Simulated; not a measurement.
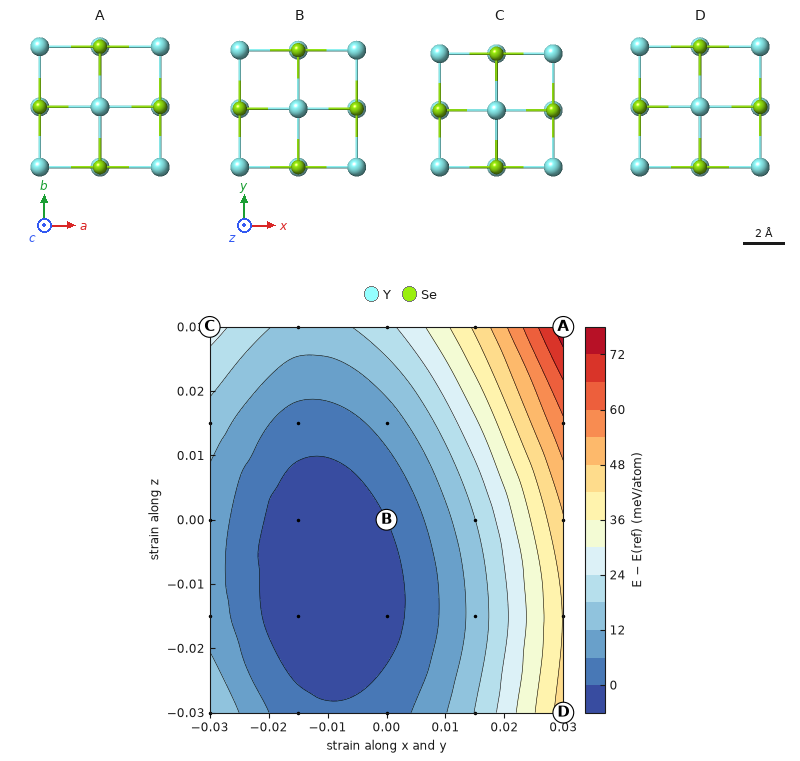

A crystal of YSe (Fm-3m): the cell is strained equally along x and y and separately along z, with the atoms kept at their fractional coordinates. x, y and z are the Cartesian axes of the input. The map is interpolated between the computed points (dots). The lettered frames are marked on it. The picture is a ball-and-stick view of the conventional cell (4 times the calculation's cell), seen along the c axis. Lengths and directions refer to the drawn axes.

Theory: DFT PBEsol, scalar-relativistic, plane waves, PAW. Settings: plane-wave cutoff 420 eV; k-point mesh 14 × 14 × 14; occupations gaussian; smearing width 0.15 eV; no spin polarisation. Energies (free energies at the smearing named) are counted from the cell as listed in its source, which wasn't relaxed.

Where is the lowest point of the map, and what else does it tell?

Answer. In pairs of (strain along x and y; strain along z): the lowest computed point lies at (−0.015, −0.015) (−4.6 meV/atom), the highest at (0.030, 0.030) (75.6 meV/atom). The valley is tilted: raising the in-plane strain is made harder by raising the strain along z. Over the ranges scanned the energy rises more along the first axis, the in-plane strain. The pressure runs from −8.0 GPa at (0.030, 0.030) to 6.0 GPa at (−0.030, −0.030). The frames lie at A (0.030, 0.030): 75.6 meV/atom, B (0.000, 0.000): 0.0 meV/atom, C (−0.030, 0.030): 26.4 meV/atom, D (0.030, −0.030): 44.8 meV/atom.

Timing: 24 of the runs behind this (PBEsol single point; inputs of 2 atoms) took 1.7 to 5.6 s of wall time each (median 3.9 s), on one thread of Arm Neoverse V2 (where recorded). Launch command of the longest: `dft run input.yaml --threads 1 --pin off --max-ram 2560MiB --backend cpu --events-out ev --progress --plain --runs-dir out`. Some hosts were shared, so the times are rough. The program was a development build.
